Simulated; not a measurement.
Read the following structure.

```cif
data_structure
_symmetry_space_group_name_H-M 'P 1'
_symmetry_Int_Tables_number 1
_cell_length_a 4.1730
_cell_length_b 4.1730
_cell_length_c 6.8436
_cell_angle_alpha 90.000
_cell_angle_beta 90.000
_cell_angle_gamma 90.000
_cell_volume 119.17
loop_
_atom_site_label
_atom_site_type_symbol
_atom_site_fract_x
_atom_site_fract_y
_atom_site_fract_z
_atom_site_occupancy
Sr1 Sr 0.00000 0.00000 0.00000 1
C1 C 0.00000 0.00000 0.40777 1
C2 C 0.50000 0.50000 0.09223 1
Sr2 Sr 0.50000 0.50000 0.50000 1
C3 C 0.50000 0.50000 0.90777 1
C4 C 0.00000 0.00000 0.59223 1
```

Give a crystallographic description of this input.

Answer. The stoichiometry is SrC₂. Space group I4/mmm (No. 139), lattice body-centred tetragonal. Counting shared atoms by their share gives 2 Sr, 4 C, or 6 atoms. The neighbours of Sr are ten C at 2.79 to 3.02 Å. The coordination shell of C holds five Sr and one C (2.79 to 3.02 Å to Sr, 1.26 Å to C). The bonds build a three-dimensional framework.

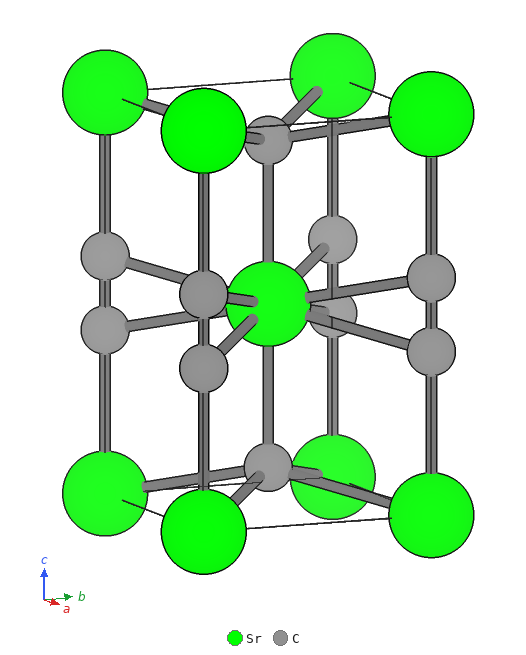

The image is a ball-and-stick drawing of a crystal, viewed slightly off an axis. Atoms at the boundary of the conventional unit cell (the box) are drawn once for each face, edge or corner they touch.

The initial geometry was a structure based on an entry of the Crystallography Open Database. It was relaxed at fixed volume with DFT PBE, scalar-relativistic, plane waves, PAW.

Time and hardware: the PBE fixed-volume relaxation behind this (3 atoms in its input) took 22 s of wall time on one thread of Intel Xeon Platinum 8488C (Sapphire Rapids). The command was `dft run input.yaml --threads 1 --pin off --max-ram 2560MiB --backend cpu --events-out ev --progress --plain --runs-dir out`. The host was shared, so the time is rough. The program was a development build.
